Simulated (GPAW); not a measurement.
# WS2 (Tungstenite) (P6_3/mmc) in GPAW: equation of state

How stiff is WS2 (Tungstenite) in PBEsol, and what volume does it want? The cell is scaled to several volumes.

All numbers are computed with GPAW 26.7.0; they aren't measurements. Logs are shortened: lines on timing, memory, paths and dates and some standing lists are left out, and cuts for length are marked. The log counts tension as positive stress, the text compression.

## (1) The structure

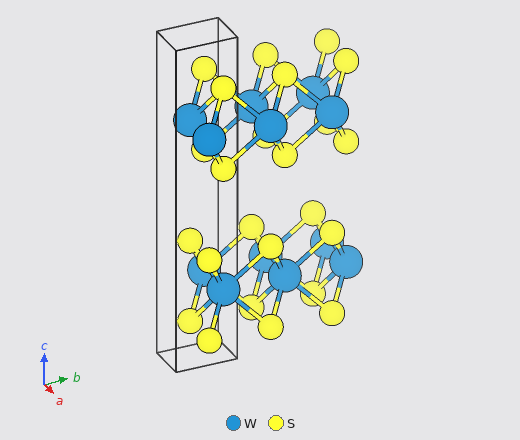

The structure, seen slightly off an axis (tungsten blue, sulfur yellow).

## (2) Equation of state, PBEsol

run.py reads:

```python
from ase import Atoms
from ase.eos import EquationOfState
from ase.io import Trajectory
from ase.units import GPa
from ase.parallel import parprint
from gpaw import GPAW, PW, setup_paths

setup_paths.insert(0, '.')

atoms = Atoms(['W', 'W', 'S', 'S', 'S', 'S'],
              cell=[[3.18, 0.0, 0.0],
                    [-1.59, 2.753960784, 0.0],
                    [0.0, 0.0, 12.5]],
              scaled_positions=[[0.6666666667, 0.3333333333, 0.75],
                                [0.3333333333, 0.6666666667, 0.25],
                                [0.6666666667, 0.3333333333, 0.375],
                                [0.3333333333, 0.6666666667, 0.875],
                                [0.6666666667, 0.3333333333, 0.125],
                                [0.3333333333, 0.6666666667, 0.625]],
              pbc=True)

traj = Trajectory('eos.traj', 'w')
volumes, energies = [], []
for x in [0.94, 0.96, 0.98, 1.0, 1.02, 1.04, 1.06]:
    a = atoms.copy()
    a.set_cell(atoms.cell * x**(1 / 3), scale_atoms=True)
    calc = GPAW(mode=PW(600),
                xc='PBEsol',
                kpts={'size': (10, 10, 3), 'gamma': True},
                occupations={'name': 'fermi-dirac', 'width': 0.05},
                nbands=46,
                convergence={'density': 1e-05, 'energy': 1e-05},
                maxiter=150,
                txt=f'eos-{x:.2f}.txt')
    a.calc = calc
    energies.append(a.get_potential_energy(force_consistent=True))
    volumes.append(a.get_volume())
    p = -a.get_stress()[:3].mean() / GPa
    calc.write(f'eos-{x:.2f}.gpw')
    traj.write(a)
    parprint(f'{x:.2f} {volumes[-1]:10.4f} A^3 {energies[-1]:14.6f} eV {p:9.3f} GPa', flush=True)

v0, e0, B = EquationOfState(volumes, energies, eos='birchmurnaghan').fit()
parprint(f'V0 = {v0:.4f} A^3, E0 = {e0:.6f} eV, B0 = {B / GPa:.2f} GPa')
```

Potentials or basis: PAW data sets generated in the run's folder for this functional, pw.

Started as:

```bash
$ gpaw-setup -f PBEsol S W
$ OMP_NUM_THREADS=1 mpirun -n 4 gpaw python run.py
```

The log of the run:

```text
__  _  _
 | _ |_)|_||  |
 |__||  | ||/\| - 26.7.0

Input parameters:
  mode=PW(ecut=600.0),
  convergence={'density': 1e-05, 'energy': 1e-05},
  kpts=MonkhorstPack(size=(10, 10, 3), gamma=True),
  maxiter=150,
  nbands=46,
  occupations=Occupations(name='fermi-dirac', width=0.05),
  xc=XC(name='PBEsol')

Diagonalizing LCAO Hamiltonian
Converting LCAO to pw mode

        S

           W
        S

           S
        W

           S

Atoms  # Å, Bohr magnetons
|   | symbol |         x |        y |         z |    initial magnetic moments |
|---|--------|-----------|----------|-----------|-----------------------------|
| 0 |      W |  1.557542 | 0.899247 |  9.183620 | ( 0.0000,  0.0000,  0.0000) |
| 1 |      W | -0.000000 | 1.798494 |  3.061207 | ( 0.0000,  0.0000,  0.0000) |
| 2 |      S |  1.557542 | 0.899247 |  4.591810 | ( 0.0000,  0.0000,  0.0000) |
| 3 |      S | -0.000000 | 1.798494 | 10.714223 | ( 0.0000,  0.0000,  0.0000) |
| 4 |      S |  1.557542 | 0.899247 |  1.530603 | ( 0.0000,  0.0000,  0.0000) |
| 5 |      S | -0.000000 | 1.798494 |  7.653016 | ( 0.0000,  0.0000,  0.0000) |

Unit cell  # Å
| periodic |         x |        y |         z |   lengths |     angles |
|----------|-----------|----------|-----------|-----------|------------|
|      yes |  3.115084 | 0.000000 |  0.000000 |  3.115084 |  90.000000 |
|      yes | -1.557542 | 2.697742 |  0.000000 |  3.115084 |  90.000000 |
|      yes |  0.000000 | 0.000000 | 12.244826 | 12.244826 | 120.000000 |

Number of symmetries: 12
Symmetry operations  # r_c * U_cc + t_c -> r_c
|    | kind |            matrix            |
|----|------|------------------------------|
|  0 |  σ   |  1, 1, 0,  0,-1, 0,  0, 0, 1 |
|  1 |  S6  |  1, 1, 0, -1, 0, 0,  0, 0,-1 |
|  2 |  E   |  1, 0, 0,  0, 1, 0,  0, 0, 1 |
|  3 |  C2  |  1, 0, 0, -1,-1, 0,  0, 0,-1 |
|  4 |  C2  |  0, 1, 0,  1, 0, 0,  0, 0,-1 |
|  5 |  C3  |  0, 1, 0, -1,-1, 0,  0, 0, 1 |
|  6 |  S6  |  0,-1, 0,  1, 1, 0,  0, 0,-1 |
|  7 |  σ   |  0,-1, 0, -1, 0, 0,  0, 0, 1 |
|  8 |  σ   | -1, 0, 0,  1, 1, 0,  0, 0, 1 |
|  9 |  i   | -1, 0, 0,  0,-1, 0,  0, 0,-1 |
| 10 |  C3  | -1,-1, 0,  1, 0, 0,  0, 0, 1 |
| 11 |  C2  | -1,-1, 0,  0, 1, 0,  0, 0,-1 |

BZ-sampling:
  Number of BZ points: 300
  Number of IBZ points: 36

  Monkhorst-Pack size: [10, 10, 3]
  Monkhorst-Pack shift: [0.05, 0.05, 0.0]

K-points  # in reciprocal-cell coordinates
|     |                                coordinates |     weight |
|-----|--------------------------------------------|------------|
|   0 | (  0.00000000,   0.00000000,   0.00000000) | 0.00333333 |
|   1 | (  0.00000000,   0.00000000,   0.33333333) | 0.00666667 |
|   2 | (  0.10000000,   0.00000000,  -0.33333333) | 0.02000000 |
|   3 | (  0.10000000,   0.00000000,   0.00000000) | 0.02000000 |
|   4 | (  0.10000000,   0.00000000,   0.33333333) | 0.02000000 |
|   5 | (  0.20000000,  -0.10000000,   0.00000000) | 0.02000000 |
|   6 | (  0.20000000,  -0.10000000,   0.33333333) | 0.04000000 |
|   7 | (  0.20000000,   0.00000000,  -0.33333333) | 0.02000000 |
|   8 | (  0.20000000,   0.00000000,   0.00000000) | 0.02000000 |
|   9 | (  0.20000000,   0.00000000,   0.33333333) | 0.02000000 |
| ... |                                            |            |
|  35 | (  0.50000000,   0.50000000,   0.33333333) | 0.02000000 |

Plane wave coefficients: 3469
Cutoff: 600.0 eV

Spin-components: 1 (collinear spins)
Bands:           46
Projectors:      32
Spin-degeneracy: 2
Datatype:        complex128

Parallelization:
  kpt:    4
  domain: 1
  band:   1

Density:
  Valence electrons: 52.0
  Components: 1
  Grid points: [18 18 70]
  Charge: 0.0  # |e|

Potential:
  Grid points: [18 18 70]

species:
  W:
    name:    Tungsten
    Z:       74.0
    valence: 14
    core:    60
    charge:  0.0  # [|e|]
    compensation charges:
      type: gauss
      rc: 0.40  # [Å]
      lmax: 2
    cutoffs:
      filter: 2.36  # [Å]
      core: 3.02  # [Å]
    projectors
    | kind |    occ | energy [eV] | rcut [Å] |
    |------|--------|-------------|----------|
    |   5s |  2.000 |     -78.864 |    1.344 |
    |   6s |  2.000 |      -5.730 |    1.344 |
    |   5p |  6.000 |     -43.252 |    1.355 |
    |   6p |  0.000 |      -1.338 |    1.355 |
    |   5d |  4.000 |      -4.526 |    1.228 |
    |    d |        |      22.686 |    1.228 |

    Using partial waves for W as LCAO basis

  S:
    name:    Sulfur
    Z:       16.0
    valence: 6
    core:    10
    charge:  0.0  # [|e|]
    compensation charges:
      type: gauss
      rc: 0.24  # [Å]
      lmax: 2
    cutoffs:
      filter: 1.77  # [Å]
      core: 1.66  # [Å]
    projectors
    | kind |    occ | energy [eV] | rcut [Å] |
    |------|--------|-------------|----------|
    |   3s |  2.000 |     -17.192 |    0.974 |
    |   3p |  4.000 |      -6.978 |    0.979 |
    |    s |        |      10.020 |    0.974 |
    |    p |        |      20.234 |    0.979 |
    |    d |        |       0.000 |    0.900 |

    Using partial waves for S as LCAO basis

Reference energy: -920646.339667  # eV

eigensolver:
  PPCG
  Converge bands: occupied
  niter=2

density mixing:
  MSR1-Mixer
  Pratt-step length: 0.05
  Maximum mixing coefficient: 0.75
  Old densities: 10
  SVD Regularization: 0.005
  Good broyden scale: 1.0
  Trust region scale: 1.0
  Backstep threshold: 4.0
  History deletion threshold: 6.0
  Fourier metric: weight=20.0, sigma=0.015

occupation numbers:
  Fermi-Dirac:
    width: 0.0500  # eV

poisson solver:
  ecut: 4800.0  # eV

xc functional:
  name: PBEsol with 2 nearest neighbor stencil

convergence criteria:
- Maximum integral of absolute [dens]ity change: 1e-05 electrons / valence electron
- Maximum [total energy] change in last 3 cyles: 1e-05 eV / valence electron
- Maximum integral of absolute [eigenst]ate change: 4e-08 eV^2 / valence electron
maximum number of iterations: 150

SCF iterations
|iter     | |      energy | eigst |  dens |
|---------|-|-------------|-------|-------|
|iter:   1| |  -47.938396 | +0.50 |       |
|iter:   2| |  -48.215337 | -1.42 | -1.21 |
|iter:   3| |  -52.378394 | -0.59 | -1.23 |
|iter:   4| |  -48.040331 | -0.76 | -0.98 |
|iter:   5| |  -47.597893 | -2.27 | -1.38 |
|iter:   6| |  -47.608193 | -2.94 | -1.84 |
|iter:   7| |  -47.603999 | -3.40 | -2.34 |
|iter:   8| |  -47.601449 | -4.45 | -2.70 |
|iter:   9| |  -47.601175 | -5.37 | -3.11 |
|iter:  10| |  -47.601172c| -6.49 | -3.63 |
|iter:  11| |  -47.601172c| -7.97c| -4.49 |
|iter:  12| |  -47.601172c| -8.19c| -5.09c|

Converged in 12 steps
Energy contributions relative to reference atoms: (reference = -920646.339667)

Energy contributions:
  Kinetic:          55.510990
  Coulomb:         -54.944312
  Zero:              0.250643
  External:          0.000000
  Xc:              -48.418492
  Entropy:          -0.000001
  Spinorbit:         0.000000
  ----------------------------
  Free energy:     -47.601172
  Extrapolated:    -47.601172

dipole moment: (0.000004, 0.000006, 0.000029)  # |e|*Ang

Fermi level: 9.714
Eigenvalues  # (at kpt = [0.000, 0.000, 0.000])
| band index |      eig [eV] | occ [0-2] |
|------------|---------------|-----------|
|          0 |       -65.101 |     2.000 |
|        ... |               |           |
|         18 |         5.432 |     2.000 |
|         19 |         6.789 |     2.000 |
|         20 |         6.789 |     2.000 |
|         21 |         6.835 |     2.000 |
|         22 |         6.835 |     2.000 |
|         23 |         7.650 |     2.000 |
[... 8 lines left out ...]
|         32 |        11.960 |     0.000 |
|         33 |        11.960 |     0.000 |
|        ... |               |           |
|         45 |        21.854 |     0.000 |

Gap: 1.002 eV
Transition (v -> c):
  (s=0, k=0, n=25, [0.00, 0.00, 0.00]) -> (s=0, k=16, n=26, [0.40, -0.20, 0.00])
Direct/indirect transitions are different
Direct gap: 2.240 eV
Transition at: (s=0, k=24, n=25, [0.40, 0.30, 0.00])

Stress tensor  # eV/Ang^3
|         x |         y |         z |
|-----------|-----------|-----------|
| -0.043734 |  0.000000 |  0.000000 |
|  0.000000 | -0.043734 |  0.000000 |
|  0.000000 |  0.000000 | -0.066357 |

# Writing to eos-0.94.gpw (mode='')
```

Wall time 4.1 min (4 MPI ranks of Arm Neoverse V1, shared host); peak memory 0.42 GiB.

What came out:

| Property | Result |
| --- | --- |
| Equilibrium volume | 17.94 Å³/atom |
| Bulk modulus at fixed shape and positions | 167 GPa |
| Pressure derivative of the bulk modulus | 4.4 |

Energy against volume, from the lowest point:
```csv
volume (Å³/atom),energy (meV/atom)
17.150,19.57
17.515,5.39
17.880,0.00
18.245,2.49
18.610,12.06
18.975,27.95
19.340,49.51
```

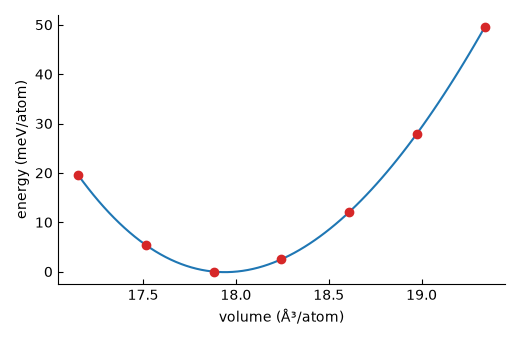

E(V) and its fit.

Caveat: the cell was scaled at fixed shape and fractional positions, which overstates the stiffness of a crystal with free parameters, most of all of layers and chains; this functional lacks dispersion, which binds the layers, so the pressure and a relaxed spacing across them are unreliable.
